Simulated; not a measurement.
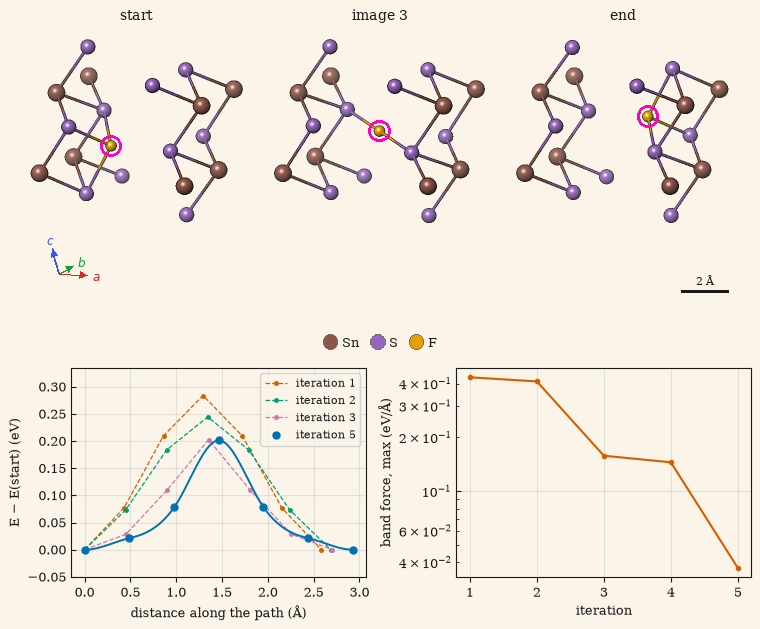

NEB run on a defect cell of composition Sn₄S₈F (cell charge −1) (13 atoms in the cell). Images are numbered from 0 (start) to 6 (end). The plot follows the band through its iterations. A ball-and-stick model of the atoms within 4.9 Å of the middle of the path, seen slightly off an axis. The moving atom is ringed, with any periodic copies. Bonds to atoms that aren't drawn are left out.

Computed with DFT PBE, scalar-relativistic, plane waves, PAW. Set-up: plane-wave cutoff 420 eV; k-point mesh 2 × 2 × 2; Gaussian smearing 0.02 eV; 5 movable images; climbing image.

**Did the band converge, and can the barrier be trusted?**

The run is converged, with reservations. The band converged in 5 iterations. The largest component of the band force went from 0.43 to 0.037 eV/Å. The climbing image converged on the top of the path. Its curvatures weren't checked. The first iteration put the highest image at 0.284 eV. The barrier is about 0.201 eV in both directions, with image 3 at the top; the ends have the same energy.

Limits of the set-up: the periodic images lie only 6.8 Å apart, so the values are limited by the cell's size; the cell is charged, on a uniform background, and energies carry no finite-size correction.

The run took 110 s on 4 threads of Arm Neoverse V1 (shared host), peak memory 1.6 GiB.
